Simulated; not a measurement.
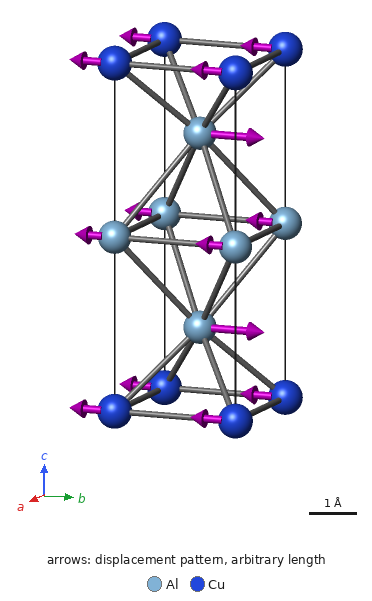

One vibrational mode of a crystal of Al3Cu at the zone centre. The purple arrows are the displacements of the atoms (eigenvector over the root of the mass), of arbitrary overall length and sign. A ball-and-stick model of the cell of the calculation, seen slightly off an axis.

These are results of DFT PBEsol, scalar-relativistic, plane waves, PAW, not measurements. (plane-wave cutoff 420 eV; k-point mesh 16 × 16 × 6; occupations fermi dirac; smearing width 0.15 eV; no spin polarisation)

The frequencies depend somewhat on the k-mesh and the smearing.

**Describe the mode and give its frequency.**

This is the E_u mode (doubly degenerate; one member of the set is drawn) at 6.18 THz, optical level 4 of 6, counted from below, infrared-active by symmetry. The Al (2h) sublattice moves against the Cu and Al (1b) sublattices, along b; the kinetic energy is shared as Al 72 %, Cu 28 %. In this calculation the crystal has no gap, so free carriers would screen its infrared response.

Cost: a run of the PBEsol phonon calculation behind this took 2.4 min of wall time on one thread of Intel Xeon Platinum 8488C (Sapphire Rapids), with a peak memory of 1.4 GiB. The host was shared, so the time is rough. The program was a development build.
